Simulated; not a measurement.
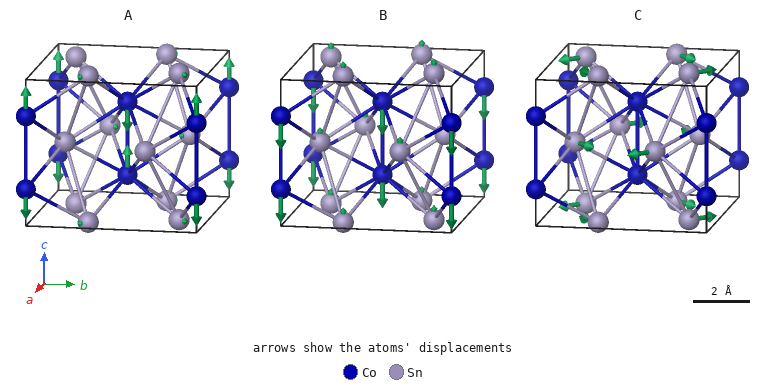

Three optical modes of a crystal of CoSn2 at the zone centre, in no order. The green arrows give the relative displacements of the atoms. A ball-and-stick model of the conventional cell (2 times the calculation's cell), seen slightly off an axis. Lengths and directions refer to the drawn axes.

Theory: DFT PBEsol, scalar-relativistic, plane waves, PAW. Settings: plane-wave cutoff 420 eV; k-point mesh 8 × 8 × 8; occupations fermi dirac; smearing width 0.15 eV; no spin polarisation.

The frequencies depend somewhat on the k-mesh and the smearing.

Q: Order them from the lowest to the highest frequency (imaginary ones first).

A: B (141 cm⁻¹), C (173 cm⁻¹), A (226 cm⁻¹). B, A₂u: The Co sublattice moves against the Sn sublattice, along c; the kinetic energy is shared as Co 80 %, Sn 20 %. C, B₂g: The Co atoms stay at rest; atoms of one kind move against one another, with no net shift of their sublattice. A, A₂g: Atoms of one kind move against one another, with no net shift of any sublattice; the kinetic energy is shared as Co 85 %, Sn 15 %. The crystal is metallic in this run.

Limits of the set-up: an element that often carries a moment was run without spin polarisation.

The PBEsol phonon run behind this took 3.8 min on 4 threads of Intel Xeon Platinum 8259CL (Skylake/Cascade Lake), with a peak memory of 5 GiB. Command: `dft run input.yaml --threads 4 --pin off --max-ram 12288MiB --backend cpu --events-out ev --progress --plain --runs-dir out`. The host was shared, and the program was a development build.
